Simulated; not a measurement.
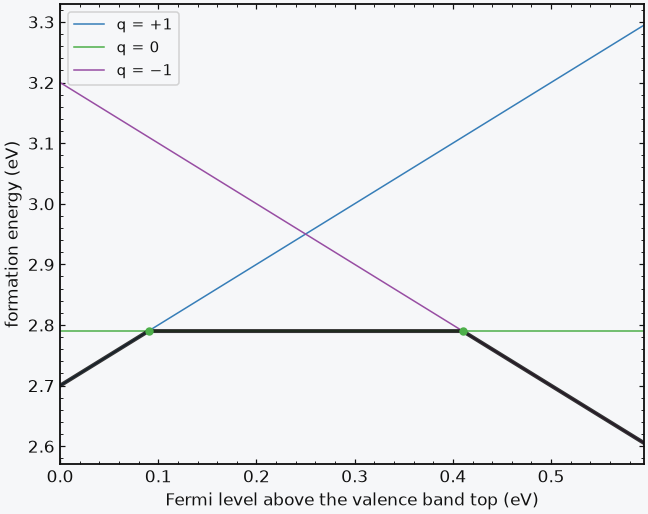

The plot gives the computed formation energy of each charge state against the Fermi level for substitution (removed Mo, added Cu) in Te₂Mo. The thick line follows the lowest charge state; the axis spans the host's computed gap.

Structure:
```
CELL_PARAMETERS angstrom
3.49700 0.00000 0.00000
-1.74850 3.02850 0.00000
0.00000 0.00000 13.70220
ATOMIC_POSITIONS crystal
Te 0.33333 0.66667 0.11740
Te 0.66667 0.33333 0.61740
Te 0.66667 0.33333 0.88260
Te 0.33333 0.66667 0.38260
Mo 0.33333 0.66667 0.75000
Mo 0.66667 0.33333 0.25000
```

Computed with an electronic-structure code: charge states of a point defect in a periodic supercell, each relaxed, energies over the elements' standard states with the Fermi level at the host's valence band top, point-charge and potential alignment terms added, no band filling term, levels over that top; plane waves with PAW datasets; energies extrapolated to zero smearing. Level: PBE with D3(BJ), allowed.

| setting | value |
| --- | --- |
| host atoms in supercell | 24 |
| wave cutoff | 420 eV |
| k mesh | 3×3×2 |
| occupations | Gaussian |
| smearing width | 0.01 eV |
| k shift | (0, 0, 0.5) (mesh steps) |
| start displacement | 0.05 Å |
| defect kind | substitution |
| removed element | Mo |
| added element | Cu |
| defect place | (0.3333, 0.6667, 0.75) (fraction of the host cell vector) |
| host gap | 0.595 eV |
| static dielectric xx yy zz | (22.47, 22.47, 13.21) |

**At which Fermi levels does the stable charge change?**

The stable charge changes at 0.09 eV (+1/0) and 0.41 eV (0/−1) above the valence band top.

**Which charge is stable in p-type, intrinsic and n-type conditions?**

The lowest state is +1 at the valence band top, 0 at mid-gap and −1 at the conduction band bottom, 0.59 eV higher.

Note: a crossing between the sampled k points may be missed; bands overlap; charged cell in a neutralising background; coarse k mesh; fractional moment from partly filled bands; narrow smearing for a metal; odd k mesh can miss points on the zone edge; potential alignment in doubt; random start near the defect, other minima possible; small supercell; starting moments lost.

Wall time of the runs with 24 atoms in the input, where recorded: PBE+D3(BJ) single point, 3.8 s; PBE+D3(BJ) relaxation (2 runs), 5.6 to 11 min each. They ran on 4 threads of Intel Xeon 6975P-C (Granite Rapids). Launch command: `dft run input.yaml --threads 4 --pin off --max-ram 10240MiB --backend cpu --events-out ev --progress --plain --runs-dir out`. The times give a sense of scale, and aren't a controlled comparison. The machines were shared, and the program was a development build.
